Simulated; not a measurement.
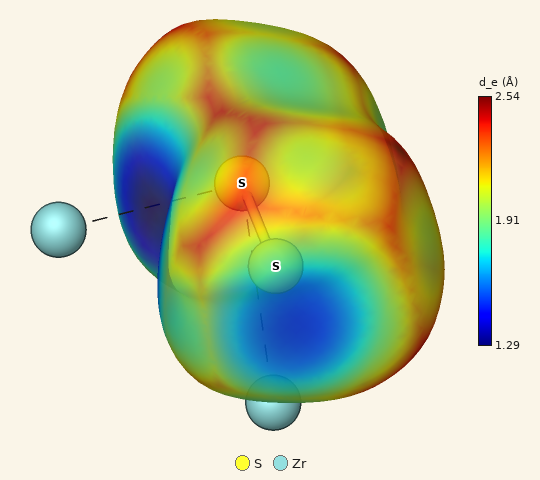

Hirshfeld surface computed for one S2 unit (covalently bonded non-metal atoms) in ZrS$_{3}$ (P2_1/m, No. 11), coloured by d_e. Dashed lines lead to the closest neighbours outside.

The surface is where the fragment's share of the procrystal density (the sum of the densities of spherically averaged neutral Hartree-Fock atoms) equals one half. d_i and d_e are the distances from the surface to the nearest nucleus inside and outside. From Rb on the atoms have core potentials, so only their outer electrons count.

Source of the atomic positions: coordinates from a relaxation at fixed volume with DFT PBE+D3(BJ), scalar-relativistic, plane waves, PAW.

```cif
data_structure
_symmetry_space_group_name_H-M 'P 1'
_symmetry_Int_Tables_number 1
_cell_length_a 5.1200
_cell_length_b 3.6227
_cell_length_c 9.0729
_cell_angle_alpha 90.000
_cell_angle_beta 97.096
_cell_angle_gamma 90.000
_cell_volume 167.00
loop_
_atom_site_label
_atom_site_type_symbol
_atom_site_fract_x
_atom_site_fract_y
_atom_site_fract_z
_atom_site_occupancy
Zr1 Zr 0.28371 0.75000 0.65349 1
Zr2 Zr 0.71629 0.25000 0.34651 1
S1 S 0.87912 0.75000 0.17124 1
S2 S 0.12088 0.25000 0.82876 1
S3 S 0.23775 0.25000 0.44537 1
S4 S 0.76225 0.75000 0.55463 1
S5 S 0.52734 0.25000 0.82604 1
S6 S 0.47266 0.75000 0.17396 1
```

> What is the shortest distance from the fragment to an atom outside it?

S–Zr, 2.61 Å.

> How is the surface shared among contacts (nearest atom inside ··· nearest atom outside)?

S···S 72 %, S···Zr 28 %. The surface faces 18 neighbours with more than 2 % of its area each: 16 S + 2 Zr.

> Give the size and shape of the surface.

It encloses about 38.5 Å³, has an area of about 61 Å² and a globularity of 0.91 (1 for a sphere).

Run time: the PBE+D3(BJ) fixed-volume relaxation behind this (8 atoms in its input) took 72 s on 2 threads of Arm Neoverse V2, with a peak memory of 0.65 GiB. Launch command: `dft run input.yaml --threads 2 --pin off --max-ram 5120MiB --backend cpu --events-out ev --progress --plain --runs-dir out`. The host was shared with other jobs. The program was a development build.
